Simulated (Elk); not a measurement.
**Band-structure calculation of ZnSe (part 2 of 2)**

ZnSe (F-43m, 2 atoms in the cell); DFT, TB-mBJ exchange potential with LDA correlation, all-electron APW+lo, Dirac cores, scalar-relativistic bands, no spin polarisation (Elk 11.2.3 (patched build)); R·Gmax 8, 7×7×7 k-mesh. The structure derives from an entry of the Crystallography Open Database. It belongs to a series of runs on one base structure; here: TB-mBJ exchange potential.

Geometry of the input (Å; fractional positions):
```
0.0000  2.8338  2.8338
2.8338  0.0000  2.8338
2.8338  2.8338  0.0000
Zn 0.0000  0.0000  0.0000
Se 0.7500  0.7500  0.7500
```

## INFO.OUT, continued
```
Charges :
 core                        :    30.00000000
 valence                     :    34.00000000
 interstitial                :    1.715665660
 muffin-tins (core leakage)
  species : 1 (Zn)
   atom 1                    :    28.55001467     (  0.1290436200E-03)
  species : 2 (Se)
   atom 1                    :    33.73431967     (  0.7572628062E-04)
 total in muffin-tins        :    62.28433434
 total calculated charge     :    63.99972838
 total charge                :    64.00000000
 error                       :   0.2716220701E-03

Tran-Blaha '09 constant c :    1.480379074

┌─────────────────┐
│ Loop number : 2 │
└─────────────────┘

Energies :
 Fermi                       :    -0.20429766665740
 sum of occupied eigenvalues :     -2533.1300346724
 electron kinetic            :      4350.4900283643
 core electron kinetic       :      3906.4988610574
 Coulomb                     :     -8481.2088497252
 Coulomb potential           :     -6578.2491603268
 nuclear-nuclear             :     -516.44290637760
 electron-nuclear            :     -9360.6015555224
 Hartree                     :      1395.8356121748
 Madelung                    :     -5192.0842695618
 xc potential                :     -305.37090270999
 exchange                    :      0.0000000000000
 correlation                 :      0.0000000000000
 electron entropic           :    -0.20688730672355E-11
 total energy                :     -4130.7188213608

Charges :
 core                        :    30.00000000
 valence                     :    34.00000000
 interstitial                :    2.845030773
 muffin-tins (core leakage)
  species : 1 (Zn)
   atom 1                    :    28.60234848     (  0.2728187609E-03)
  species : 2 (Se)
   atom 1                    :    32.55262074     (  0.1882051012E-03)
 total in muffin-tins        :    61.15496923
 total calculated charge     :    63.99945619
 total charge                :    64.00000000
 error                       :   0.5438051896E-03

Tran-Blaha '09 constant c :    1.340210066

RMS change in Kohn-Sham potential (target) :    4588.517026     (  0.6000000000    )
Absolute change in total energy (target)   :    29.83992014     (  0.1000000000E-06)

[... loops left out ...]

┌──────────────────┐
│ Loop number : 22 │
└──────────────────┘

Energies :
 Fermi                       :     0.16915228137293
 sum of occupied eigenvalues :     -2443.2054715614
 electron kinetic            :      4323.3644382722
 core electron kinetic       :      3904.6017044327
 Coulomb                     :     -8389.6570464946
 Coulomb potential           :     -6550.1393880748
 nuclear-nuclear             :     -516.44290637760
 electron-nuclear            :     -9206.3038410253
 Hartree                     :      1333.0897009083
 Madelung                    :     -5114.5873524572
 xc potential                :     -216.43052175877
 exchange                    :      0.0000000000000
 correlation                 :      0.0000000000000
 electron entropic           :    -0.20060464069925E-11
 total energy                :     -4066.2926082224

Charges :
 core                        :    30.00000000
 valence                     :    34.00000000
 interstitial                :    3.874939327
 muffin-tins (core leakage)
  species : 1 (Zn)
   atom 1                    :    28.30477872     (  0.3441571523E-03)
  species : 2 (Se)
   atom 1                    :    31.82028195     (  0.3140890308E-03)
 total in muffin-tins        :    60.12506067
 total calculated charge     :    63.99926675
 total charge                :    64.00000000
 error                       :   0.7332458739E-03

Tran-Blaha '09 constant c :    1.271084997

RMS change in Kohn-Sham potential (target) :   0.1542656581     (  0.6000000000    )
Absolute change in total energy (target)   :   0.4269713827E-07 (  0.1000000000E-06)

Convergence targets achieved

┌──────────────────┐
│ Loop number : 23 │
└──────────────────┘

Energies :
 Fermi                       :     0.16915225098877
 sum of occupied eigenvalues :     -2443.2054804853
 electron kinetic            :      4323.3644405912
 core electron kinetic       :      3904.6017070111
 Coulomb                     :     -8389.6570538217
 Coulomb potential           :     -6550.1393909851
 nuclear-nuclear             :     -516.44290637760
 electron-nuclear            :     -9206.3038527293
 Hartree                     :      1333.0897052852
 Madelung                    :     -5114.5873583291
 xc potential                :     -216.43053009147
 exchange                    :      0.0000000000000
 correlation                 :      0.0000000000000
 electron entropic           :    -0.20060464807623E-11
 total energy                :     -4066.2926132304

Charges :
 core                        :    30.00000000
 valence                     :    34.00000000
 interstitial                :    3.874939150
 muffin-tins (core leakage)
  species : 1 (Zn)
   atom 1                    :    28.30477890     (  0.3441571978E-03)
  species : 2 (Se)
   atom 1                    :    31.82028195     (  0.3140890342E-03)
 total in muffin-tins        :    60.12506085
 total calculated charge     :    63.99926675
 total charge                :    64.00000000
 error                       :   0.7332457094E-03

Tran-Blaha '09 constant c :    1.271085011

┌──────────────────────────────┐
│ Self-consistent loop stopped │
└──────────────────────────────┘

Warning : core states of species 1 leak from the muffin-tin :   0.3441571978E-03

Warning : core states of species 2 leak from the muffin-tin :   0.3140890342E-03

Wrote STATE.OUT
```

## File EVALCORE.OUT
```
Species :    1 (Zn), atom :    1
 n =  1, l =  0, k =  1 :   -350.5795067
 n =  2, l =  0, k =  1 :   -42.44096915
 n =  2, l =  1, k =  1 :   -37.23946444
 n =  2, l =  1, k =  2 :   -36.36075055
 n =  3, l =  0, k =  1 :   -4.522645566

Species :    2 (Se), atom :    1
 n =  1, l =  0, k =  1 :   -460.0635608
 n =  2, l =  0, k =  1 :   -58.86806422
 n =  2, l =  1, k =  1 :   -52.66210461
 n =  2, l =  1, k =  2 :   -51.12492884
 n =  3, l =  0, k =  1 :   -7.576368915
 n =  3, l =  1, k =  1 :   -5.446906539
 n =  3, l =  1, k =  2 :   -5.234520658
```

## File LINENGY.OUT
```
Species : 1 (Zn), atom : 1
 APW functions :
  l = 0, energy derivative = 0 :   0.1500000000
  l = 1, energy derivative = 0 :   0.1500000000
  l = 2, energy derivative = 0 :   0.1500000000
  l = 3, energy derivative = 0 :   0.1500000000
  l = 4, energy derivative = 0 :   0.1500000000
  l = 5, energy derivative = 0 :   0.1500000000
  l = 6, energy derivative = 0 :   0.1500000000
  l = 7, energy derivative = 0 :   0.1500000000
  l = 8, energy derivative = 0 :   0.1500000000
  l = 9, energy derivative = 0 :   0.1500000000
  l = 10, energy derivative = 0 :   0.1500000000
 local-orbital functions :
  l.o. = 1, l = 0, energy derivative = 0 :   0.1500000000
  l.o. = 1, l = 0, energy derivative = 1 :   0.1500000000
  l.o. = 2, l = 1, energy derivative = 0 :   0.1500000000
  l.o. = 2, l = 1, energy derivative = 1 :   0.1500000000
  l.o. = 3, l = 2, energy derivative = 0 :   0.1500000000
  l.o. = 3, l = 2, energy derivative = 1 :   0.1500000000
  l.o. = 4, l = 1, energy derivative = 0 :   0.1500000000
  l.o. = 4, l = 1, energy derivative = 0 :   -2.799859756
  l.o. = 5, l = 2, energy derivative = 0 :   0.1500000000
  l.o. = 5, l = 2, energy derivative = 0 :  -0.5288895882E-01
  l.o. = 6, l = 2, energy derivative = 0 :   0.1500000000
  l.o. = 6, l = 2, energy derivative = 1 :   0.1500000000
  l.o. = 6, l = 2, energy derivative = 2 :   0.1500000000

Species : 2 (Se), atom : 1
 APW functions :
  l = 0, energy derivative = 0 :   0.1500000000
  l = 1, energy derivative = 0 :   0.1500000000
  l = 2, energy derivative = 0 :   0.1500000000
  l = 3, energy derivative = 0 :   0.1500000000
  l = 4, energy derivative = 0 :   0.1500000000
  l = 5, energy derivative = 0 :   0.1500000000
  l = 6, energy derivative = 0 :   0.1500000000
  l = 7, energy derivative = 0 :   0.1500000000
  l = 8, energy derivative = 0 :   0.1500000000
  l = 9, energy derivative = 0 :   0.1500000000
  l = 10, energy derivative = 0 :   0.1500000000
 local-orbital functions :
  l.o. = 1, l = 0, energy derivative = 0 :   0.1500000000
  l.o. = 1, l = 0, energy derivative = 1 :   0.1500000000
  l.o. = 2, l = 1, energy derivative = 0 :   0.1500000000
  l.o. = 2, l = 1, energy derivative = 1 :   0.1500000000
  l.o. = 3, l = 2, energy derivative = 0 :   0.1500000000
  l.o. = 3, l = 2, energy derivative = 1 :   0.1500000000
  l.o. = 4, l = 2, energy derivative = 0 :   0.1500000000
  l.o. = 4, l = 2, energy derivative = 0 :   -1.584506680
  l.o. = 5, l = 0, energy derivative = 0 :   0.1500000000
  l.o. = 5, l = 0, energy derivative = 0 :   0.4027675442E-01
  l.o. = 6, l = 2, energy derivative = 0 :   0.1500000000
  l.o. = 6, l = 2, energy derivative = 1 :   0.1500000000
  l.o. = 6, l = 2, energy derivative = 2 :   0.1500000000
```

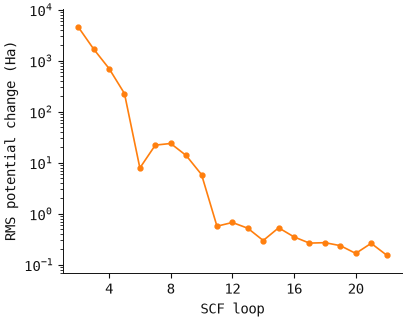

**Figure 1.** Convergence of the self-consistent field: RMS potential change against the SCF loop. The residual comes down, with one marked jump up, by a factor of about 3, at step 7.

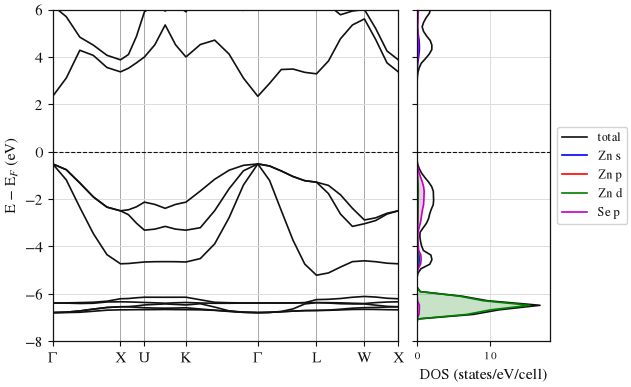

**Figure 2.** Band structure along Γ–X–U–K–Γ–L–W–X and density of states (resolved by atom and angular momentum inside the muffin-tin spheres), with energies from the Fermi level.

A run of the Elk calculation behind this (2 atoms in its input) needed 2.1 min on one thread of Arm Neoverse N1. The command was `OMP_NUM_THREADS=1 elk`. The host was shared, so the time is rough.
